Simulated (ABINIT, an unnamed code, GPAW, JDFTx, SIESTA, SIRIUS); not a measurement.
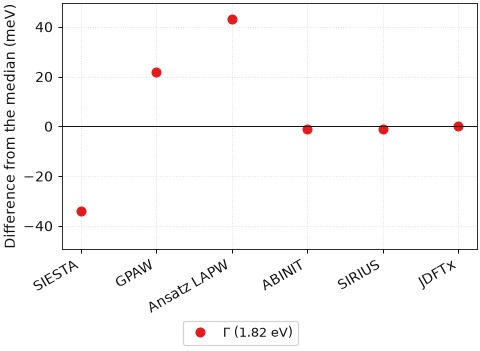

Direct gap at Γ, for Br, space group Cmce, 4 atoms in the primitive cell; a = 4.09 Å, b = 4.09 Å, c = 8.70 Å, α = 90.00°, β = 90.00°, γ = 69.26°. Six programs ran PBEsol (no spin polarisation, no spin-orbit coupling) on the same cell and 7×7×3 k mesh. The plot shows each result less the median of the plane-wave and all-electron runs, which the legend gives.

Q: How well do the programs agree?

A: The plane-wave and all-electron programs (GPAW, JDFTx, SIRIUS, ABINIT and unnamed-code LAPW) agree within 45 meV at this point. SIESTA departs by −34 meV (at Γ).

```
    program          kind  valence electrons  Γ (eV)
     SIESTA   local basis                 28   1.788
       GPAW   plane waves                 28   1.844
unnamed-code LAPW  all-electron                  –   1.865
     ABINIT   plane waves                 28   1.821
     SIRIUS   plane waves                 28   1.821
      JDFTx   plane waves                 28   1.822
```

Settings. PseudoDojo 0.4 standard (PBEsol files), DZP (energy shift 0.003 Ry) basis, Fermi-Dirac smearing of 0.05 eV (SIESTA 5.4.2). PAW data sets generated in the run's folder for this functional, 600 eV cutoff, Fermi-Dirac smearing of 0.05 eV (GPAW 26.7.0). all-electron LAPW, Fermi-Dirac smearing of 0.05 eV (unnamed code). PseudoDojo NC SR PBEsol v0.4.1 standard, 626 eV cutoff, Fermi-Dirac smearing of 0.05 eV (ABINIT 10.8.3 (patched build)). PseudoDojo 0.4.1 PBEsol standard (scalar relativistic), 629 eV cutoff, Fermi-Dirac smearing of 0.05 eV (SIRIUS). PseudoDojo-SR-PBEsol-0.4.1-standard with smoothed tails, 626 eV cutoff, Fermi-Dirac smearing of 0.05 eV (JDFTx 1.7.0 (patched build)).

Spin-orbit coupling is left out, which matters for Br. LDA, GGA and most meta-GGA functionals understate gaps. SIESTA: the basis of atomic orbitals isn't converged, which shifts gaps and empty levels.

Wall-clock times with 4 atoms in the input: PBEsol single point in the unnamed code, 44 s on 2 threads. The hosts were shared, so the times are rough. The unnamed code was a development build.
